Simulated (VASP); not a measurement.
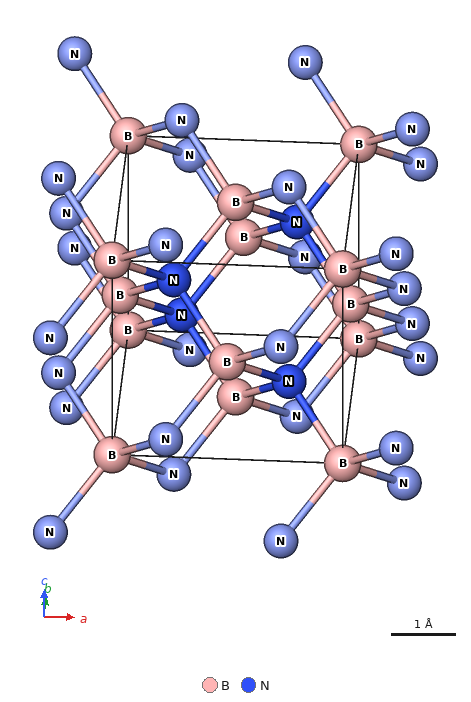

Fig. 1: The structure as given in the input (ball-and-stick view of the cell 4 times as large as that of the calculation, set on its symmetry axes, seen at an oblique angle; neighbours outside the cell are drawn fainter). Near neighbours in the crystal (not all of them lie inside the picture): B has 4 N at 1.57 Å; N has 4 B at 1.57 Å.

## BN: geometry relaxation (part 1 of 2)

- system: BN (F-43m, 2 atoms in the cell)
- method: Kohn-Sham DFT of a periodic cell, PBE, VASP PAW PBE potentials, soft, no spin polarisation (VASP 6.6.1)

The structure derives from an entry of the Crystallography Open Database.

**OSZICAR**
```
N       E                     dE             d eps       ncg     rms          rms(c)
DAV:   1     0.124604116615E+02    0.12460E+02   -0.36115E+03   336   0.671E+02
DAV:   2    -0.182318022875E+02   -0.30692E+02   -0.30256E+02   448   0.186E+02
DAV:   3    -0.184411683600E+02   -0.20937E+00   -0.20937E+00   376   0.167E+01
DAV:   4    -0.184420734006E+02   -0.90504E-03   -0.90504E-03   488   0.163E+00
DAV:   5    -0.184420737357E+02   -0.33510E-06   -0.33510E-06   360   0.190E-02    0.189E+01
DAV:   6    -0.175106282691E+02    0.93145E+00   -0.36257E+00   424   0.193E+01    0.198E+01
DAV:   7    -0.174346608646E+02    0.75967E-01   -0.84189E-02   448   0.396E+00    0.129E+01
DAV:   8    -0.174133905545E+02    0.21270E-01   -0.66956E-02   488   0.423E+00    0.442E-01
DAV:   9    -0.174125041760E+02    0.88638E-03   -0.12569E-03   464   0.545E-01    0.199E-01
DAV:  10    -0.174124157200E+02    0.88456E-04   -0.39588E-04   456   0.321E-01    0.485E-02
DAV:  11    -0.174124184016E+02   -0.26816E-05   -0.20185E-06   328   0.204E-02    0.112E-02
DAV:  12    -0.174124206685E+02   -0.22669E-05   -0.21972E-06   368   0.163E-02    0.419E-04
DAV:  13    -0.174124206666E+02    0.19193E-08   -0.11532E-08   160   0.143E-03
   1 F= -.17412421E+02 E0= -.17412421E+02  d E =-.174124E+02
       N       E                     dE             d eps       ncg     rms          rms(c)
DAV:   1    -0.174164378321E+02   -0.40172E-02   -0.17324E-01   384   0.660E+00    0.143E+00
DAV:   2    -0.174125414147E+02    0.38964E-02   -0.17779E-02   408   0.139E+00    0.260E-01
DAV:   3    -0.174123182355E+02    0.22318E-03   -0.49471E-04   336   0.215E-01    0.841E-02
DAV:   4    -0.174122508004E+02    0.67435E-04   -0.44083E-05   472   0.835E-02    0.642E-02
DAV:   5    -0.174122368959E+02    0.13904E-04   -0.19401E-05   360   0.383E-02    0.406E-02
DAV:   6    -0.174122364978E+02    0.39815E-06   -0.46764E-07   176   0.842E-03
   2 F= -.17412236E+02 E0= -.17412236E+02  d E =0.184169E-03
       N       E                     dE             d eps       ncg     rms          rms(c)
DAV:   1    -0.174144194444E+02   -0.21825E-02   -0.48375E-02   384   0.355E+00    0.763E-01
DAV:   2    -0.174133451106E+02    0.10743E-02   -0.48666E-03   408   0.734E-01    0.137E-01
DAV:   3    -0.174132837783E+02    0.61332E-04   -0.13881E-04   336   0.114E-01    0.464E-02
DAV:   4    -0.174132665200E+02    0.17258E-04   -0.12090E-05   464   0.444E-02    0.350E-02
DAV:   5    -0.174132642511E+02    0.22689E-05   -0.55207E-06   368   0.207E-02    0.215E-02
DAV:   6    -0.174132644874E+02   -0.23631E-06   -0.11903E-07   168   0.430E-03
   3 F= -.17413264E+02 E0= -.17413264E+02  d E =-.843821E-03
```

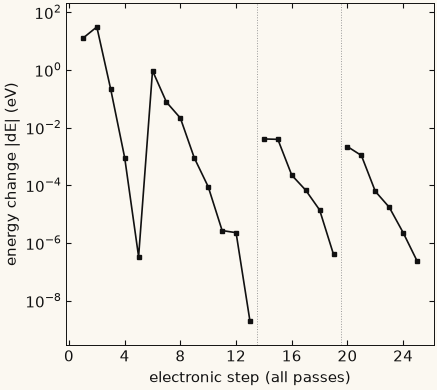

Fig. 2: Convergence of the self-consistent field: energy change |dE| against the electronic step. Each stretch between dotted lines is the SCF of one geometry step of a relaxation. The 3 ionic steps take 6 to 13 electronic steps each. The density is held fixed in the first few steps, and dE rises again when its update begins.

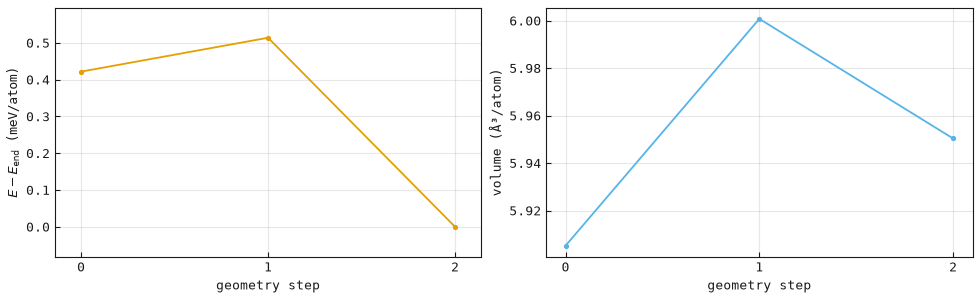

Fig. 3: Progress of the relaxation, step by step (steps are counted from 0). Over 2 geometry steps the energy falls by 0.4 meV per atom. All forces vanish by symmetry, so only the cell relaxes. No atom moves by more than 0.005 Å relative to the cell. 

**Parts of OUTCAR**
```
EDIFF = 1E-6
   EDIFFG = -0.01
   ENCUT = 300
   GGA = PE
   IBRION = 2
   ISIF = 3
   ISMEAR = 0
   LASPH = True
   LREAL = False
   NELM = 80
   NSW = 90
   PREC = Accurate

 ion  position               nearest neighbor table
   1  0.000  0.000  0.000-   2 1.57   2 1.57   2 1.57   2 1.57
   2  0.250  0.250  0.250-   1 1.57   1 1.57   1 1.57   1 1.57

  LATTYP: Found a face centered cubic cell.
 ALAT       =     3.6150000000

  Lattice vectors:

 A1 = (   0.0000000000,   1.8075000000,   1.8075000000)
 A2 = (   1.8075000000,   0.0000000000,   1.8075000000)
 A3 = (   1.8075000000,   1.8075000000,   0.0000000000)

Analysis of symmetry for initial positions (statically):
=====================================================================
 Subroutine PRICEL returns:
 Original cell was already a primitive cell.

 Routine SETGRP: Setting up the symmetry group for a
 face centered cubic supercell.

 Subroutine GETGRP returns: Found 24 space group operations
 (whereof 24 operations were pure point group operations)
 out of a pool of 48 trial point group operations.

The static configuration has the point symmetry T_d .

Analysis of symmetry for dynamics (positions and initial velocities):
=====================================================================
 Subroutine PRICEL returns:
 Original cell was already a primitive cell.

 Routine SETGRP: Setting up the symmetry group for a
 face centered cubic supercell.

 Subroutine GETGRP returns: Found 24 space group operations
 (whereof 24 operations were pure point group operations)
 out of a pool of 48 trial point group operations.

The dynamic configuration has the point symmetry T_d .

 Subroutine INISYM returns: Found 24 space group operations
 (whereof 24 operations are pure point group operations),
 and found     1 'primitive' translations

----------------------------------------------------------------------------------------

                                     Primitive cell

  volume of cell :      11.8104

  direct lattice vectors                    reciprocal lattice vectors
     0.000000000  1.807500000  1.807500000    -0.276625173  0.276625173  0.276625173
     1.807500000  0.000000000  1.807500000     0.276625173 -0.276625173  0.276625173
     1.807500000  1.807500000  0.000000000     0.276625173  0.276625173 -0.276625173

  length of vectors
     2.556191014  2.556191014  2.556191014     0.479128854  0.479128854  0.479128854

  position of ions in fractional coordinates (direct lattice)
     0.000000000  0.000000000  0.000000000
     0.250000000  0.250000000  0.250000000

  ion indices of the primitive-cell ions
   primitive index   ion index
                 1           1
                 2           2

----------------------------------------------------------------------------------------

 KPOINTS: k-points

Automatic generation of k-mesh.
 Grid dimensions read from file:
 generate k-points for:    7    7    7

 Generating k-lattice:

  Cartesian coordinates                     Fractional coordinates (reciprocal lattice)
    -0.039517882  0.039517882  0.039517882     0.142857143  0.000000000  0.000000000
     0.039517882 -0.039517882  0.039517882     0.000000000  0.142857143  0.000000000
     0.039517882  0.039517882 -0.039517882     0.000000000  0.000000000  0.142857143

  Length of vectors
     0.068446979  0.068446979  0.068446979

  Shift w.r.t. Gamma in fractional coordinates (k-lattice)
     0.000000000  0.000000000  0.000000000

 Subroutine IBZKPT returns following result:
 ===========================================

 Found     20 irreducible k-points:

 Following reciprocal coordinates:
            Coordinates               Weight
  0.000000  0.000000  0.000000      1.000000
  0.142857  0.000000  0.000000      8.000000
  0.285714  0.000000  0.000000      8.000000
  0.428571  0.000000  0.000000      8.000000
  0.142857  0.142857  0.000000      6.000000
  0.285714  0.142857  0.000000     24.000000
  0.428571  0.142857  0.000000     24.000000
 -0.428571  0.142857  0.000000     24.000000
 -0.285714  0.142857  0.000000     24.000000
 -0.142857  0.142857  0.000000     12.000000
  0.285714  0.285714  0.000000      6.000000
  0.428571  0.285714  0.000000     24.000000
 -0.428571  0.285714  0.000000     24.000000
 -0.285714  0.285714  0.000000     12.000000
  0.428571  0.428571  0.000000      6.000000
 -0.428571  0.428571  0.000000     12.000000
  0.428571  0.285714  0.142857     24.000000
 -0.428571  0.285714  0.142857     48.000000
 -0.428571  0.428571  0.142857     24.000000
 -0.285714  0.428571  0.142857     24.000000
   k-points           NKPTS =     20   k-points in BZ     NKDIM =     20   number of bands    NBANDS=      8
   number of dos      NEDOS =    301   number of ions     NIONS =      2
   total plane-waves  NPLWV =   2744
   dimension x,y,z NGX =    14 NGY =   14 NGZ =   14
   dimension x,y,z NGXF=    28 NGYF=   28 NGZF=   28
   ions per type =               1   1
   NGX,Y,Z   is equivalent  to a cutoff of   9.11,  9.11,  9.11 a.u.
   NGXF,Y,Z  is equivalent  to a cutoff of  18.21, 18.21, 18.21 a.u.
 SYSTEM =  unknown system
   PREC   = accura    normal or accurate (medium, high low for compatibility)
   ISTART =      0    job   : 0-new  1-cont  2-samecut
   ICHARG =      2    charge: 1-file 2-atom 10-const
   ISPIN  =      1    spin polarized calculation?
   LNONCOLLINEAR =      F non collinear calculations
   LSORBIT =      F    spin-orbit coupling
   LASPH  =      T    aspherical Exc in radial PAW
   ENCUT  =  300.0 eV  22.05 Ry    4.70 a.u.   3.61  3.61  3.61*2*pi/ulx,y,z
   NELM   =     80;   NELMIN=  2; NELMDL= -5     # of ELM steps
   EDIFF  = 0.1E-05   stopping-criterion for ELM
   LREAL  =      F    real-space projection
   EDIFFG = -.1E-01   stopping-criterion for IOM
   NSW    =     90    number of steps for IOM
   IBRION =      2    ionic relax: 0-MD 1-quasi-New 2-CG
   NFREE  =      1    steps in history (QN), initial steepest desc. (CG)
   ISIF   =      3    stress and relaxation
   ISYM   =      2    0-nonsym 1-usesym 2-fastsym
   POTIM  = 0.5000    time-step for ionic-motion
   TEBEG  =    0.0;   TEEND  =   0.0 temperature during run
   PSTRESS=    0.0 pullay stress
   NELECT =       8.0000    total number of electrons
   NUPDOWN=      -1.0000    fix difference up-down
   EMIN   =  10.00;   EMAX   =-10.00  energy-range for DOS
   EFERMI =   0.00;   METHOD = LEGACY
   ISMEAR =     0;   SIGMA  =   0.03  broadening in eV -4-tet -1-fermi 0-gaus
   EFERMI_NEDOS =   21; number of points for ismear=-14 and -15
   IALGO  =     38    algorithm
   IMIX   =      4    mixing-type and parameters
     AMIX     =   0.40;   BMIX     =  1.00
     AMIX_MAG =   1.60;   BMIX_MAG =  1.00
  volume/ion in A,a.u.               =       5.91        39.85
  Fermi-wavevector in a.u.,A,eV,Ry     =   1.437749  2.716952 28.124920  2.067123
  Thomas-Fermi vector in A             =   2.556793
   LORBIT       =      0    0 simple, 1 ext, 2 COOP (PROOUT), +10 PAW based schemes
   GGA     = PE    functional components
   LHFCALC =     F    Hartree Fock is set to
   AEXX    =    0.0000 exact exchange contribution
   IVDW    =     0    specifies the selected vdW correction
   LEPSILON=     F    determine dielectric tensor
   LRPA    =     F    only Hartree local field effects (RPA)
 conjugate gradient relaxation of ions
 non-spin polarized calculation
 Gauss-broadening in eV      SIGMA  =   0.03
  energy-cutoff  :      300.00
  volume of cell :       11.81
 maximum number of plane-waves:       147
   NGX =  7   NGY =  7   NGZ =  7

--------------------------------------- Ionic step        1  -------------------------------------------

 number of electron       8.0000007 magnetization

 Free energy of the ion-electron system (eV)
  ---------------------------------------------------
  ext. energy  EPLUGINS =         0.00000000
  ---------------------------------------------------
  free energy    TOTEN  =       -17.41242067 eV

  energy without entropy =      -17.41242067  energy(sigma->0) =      -17.41242067

------------------------ aborting loop because EDIFF is reached ----------------------------------------
```

Run time: the PBE cell relaxation behind this (2 atoms in its input) took 3 s (wall time) on one MPI rank of Intel Xeon Platinum 8259CL (Skylake/Cascade Lake). Launch command: `mpirun -np 1 vasp_std > vasp.out`. The host was shared with other jobs, which can slow a run.
